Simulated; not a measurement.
SnPt. A set of calculations on one system.

Space group P6_3/mmc; the calculation finds a residual pressure of about 8 GPa at this fixed cell.

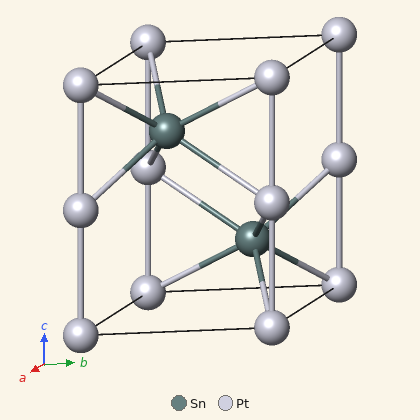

The conventional cell.

```
Sn Pt
1.0
     4.10140    0.00000    0.00000
    -2.05070    3.55192    0.00000
     0.00000    0.00000    5.44050
Sn Pt
2 2
Direct
  0.33333 0.66667 0.25000
  0.66667 0.33333 0.75000
  0.00000 0.00000 0.00000
  0.00000 0.00000 0.50000
```

Method: DFT PBE, scalar-relativistic, plane waves, PAW.

Core electrons are frozen (PAW), so the maps are meaningful between the atoms, not at the nuclei.

Part 1: Bonding charge

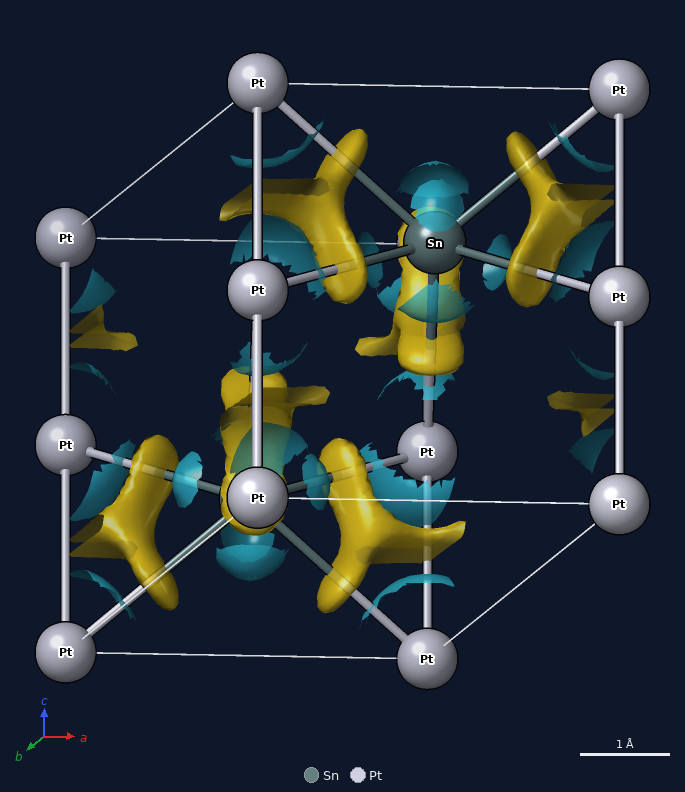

*Deformation density (self-consistent density less superposed neutral spherical atoms): yellow surfaces at +0.05 and cyan ones at −0.05 e/Å³, in the conventional cell seen at an oblique angle (the regions close to the nuclei are left out). Cores are masked to 0.9 Å (Sn) and 0.9 Å (Pt).*

Q: Describe the bonding charge.

A: Pt–Pt (2.72 Å): Δρ is +0.06 e/Å³ at the midpoint. Pt–Sn (2.73 Å): Δρ is +0.06 e/Å³ at the midpoint. Over the whole cell, outside the masked cores, the largest gain, 0.06 e/Å³, lies 1.3 Å from a platinum nucleus and 1.4 Å from a tin one, and the largest loss lies at the edge of the masked core of Pt. In all about 0.28 e an atom is rearranged against the free atoms. Bader charges: Sn +0.90 and Pt −0.90 e. Among metals such charges hang on how the charge between the atoms is shared out.

Part 2: States by energy

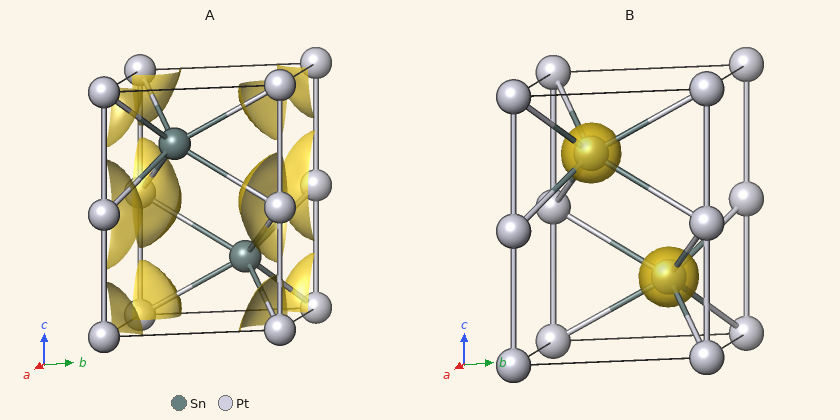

SnPt: densities of the states in two energy windows, as isosurfaces (each at a level of its own) in the conventional cell.

Q: The windows, about the Fermi level, are −21.63 to −21.44 eV and −7.6 to −3.8 eV. Which panel shows which?

A: Panel A: −7.6 to −3.8 eV, the middle third of the occupied valence band, mainly Pt 5d (70 %) and Sn 5p (20 %).
Panel B: −21.63 to −21.44 eV, a separate group of bands (semicore or deep states), mainly Sn 4d (over 95 %).
The characters are Löwdin shares on a minimal set of atomic orbitals.

Part 3: Moving an atom

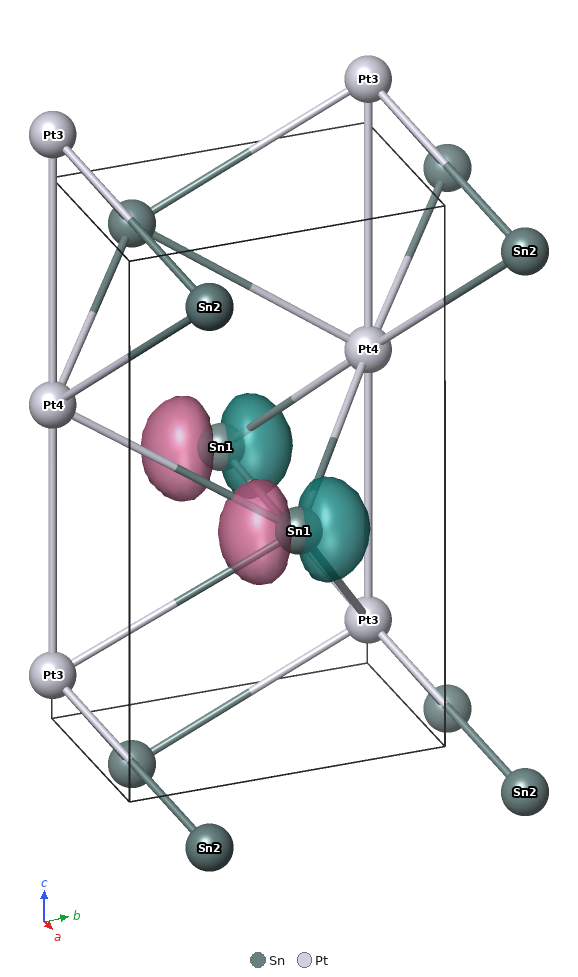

SnPt: one atom of the 4-atom cell (and its periodic copies) was moved a little. Density after less density before, teal at +0.8 and pink at −0.8 e/Å³, seen slightly off an axis; cell a = 4.10 Å, b = 4.10 Å, c = 5.44 Å, α = 90.00°, β = 90.00°, γ = 120.00°. The lobes lie largely inside the PAW sphere, where the density is a smoothed one.

Q: Find the displaced atom and its direction.

A: Sn1 moved towards the teal lobe, to the right in the picture. In the run the shift was 0.10 Å along [1 2 0] in the axes of the cell drawn.

Q: What restoring force does the calculation give for this move?

A: The force on it changes by 0.78 eV/Å along the move, against it: a stiffness of about 7.8 eV/Å² for this sublattice shift.

Part 4: Change of volume

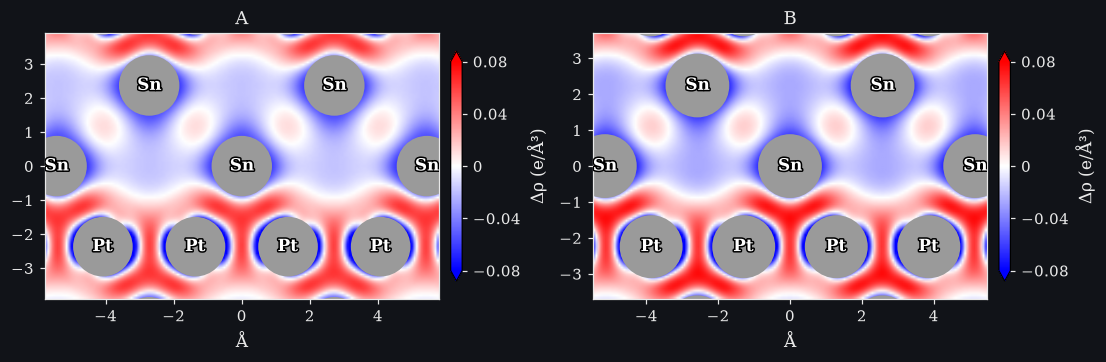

SnPt: deformation density on the (110) plane of the conventional cell at two volumes, with the same fractional coordinates and one colour scale. Grey discs cover the cores.

Q: How do the two volumes compare, and how does the bonding charge respond?

A: A is the larger cell: B has 85 % of the volume of A.
From A to B, Pt–Pt goes from 2.72 to 2.58 Å, and Δρ at its midpoint from +0.060 to +0.063 e/Å³.
From A to B, Pt–Sn goes from 2.73 to 2.59 Å, and Δρ at its midpoint from +0.06 to +0.07 e/Å³.
The pressure is 8 GPa in A and 49 GPa in B.
The rearranged charge is 0.28 e an atom in A and 0.28 e in B.

Part 5: Taking out a sublattice

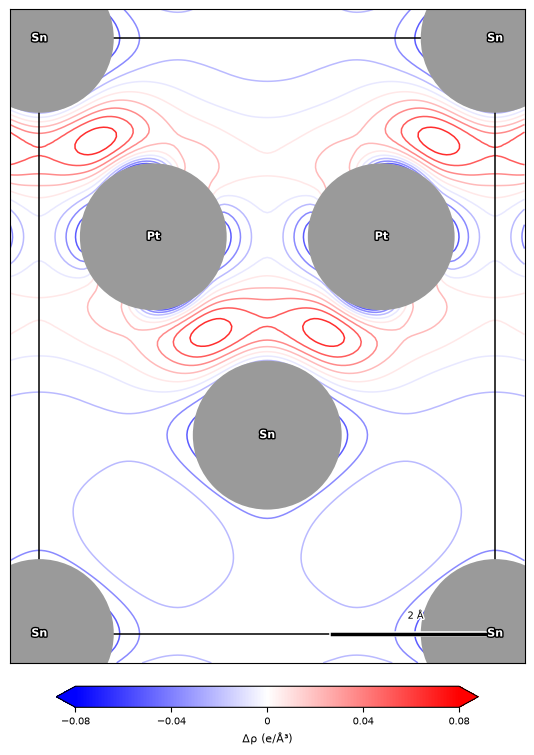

Density of the crystal less the densities of its Sn sublattice and of the rest (Pt), each computed alone with the atoms in place (the rest without spin, the Sn sublattice without): a map on the (110) plane of the conventional cell, with grey discs over the atomic cores. Cores are masked to 0.9 Å (Sn) and 0.9 Å (Pt).

Q: Which way does charge flow, and where does it go?

A: Over the whole cell, outside the masked cores, the largest gain, 0.07 e/Å³, lies 1.3 Å from a platinum nucleus and 1.4 Å from a tin one, and the largest loss lies at the edge of the masked cores of Sn and Pt.
- About 0.5 e is rearranged for each Sn atom.
- By Bader's partition Sn carries +0.90 e, so it gives electrons to the rest. Among metals such charges hang on how the charge between the atoms is shared out.

Q: What is E(crystal) − E(Sn sublattice) − E(rest) for each Sn atom?

A: E(crystal) − E(Sn sublattice) − E(rest) is −4.4 eV for each Sn atom (negative: bound). The references are the frozen sublattices, not the elements, so this isn't a formation energy. A moment in a sublattice run without spin would make it less negative.

Part 6: Putting it together

The two pressures give a mean stiffness −ΔP/Δln V of about 251 GPa over this range, with the atoms held at their fractional positions.

Timing: 6 timed runs behind this (inputs of 2 to 4 atoms) took 8 to 90 s of wall time each (median 33 s), on one thread of AMD EPYC 7R43 (Zen 3). Launch command: `dft run input.yaml --threads 1 --pin off --max-ram 2560MiB --backend cpu --events-out ev --progress --plain --runs-dir out`. The hosts were shared with other jobs. The program was a development build.
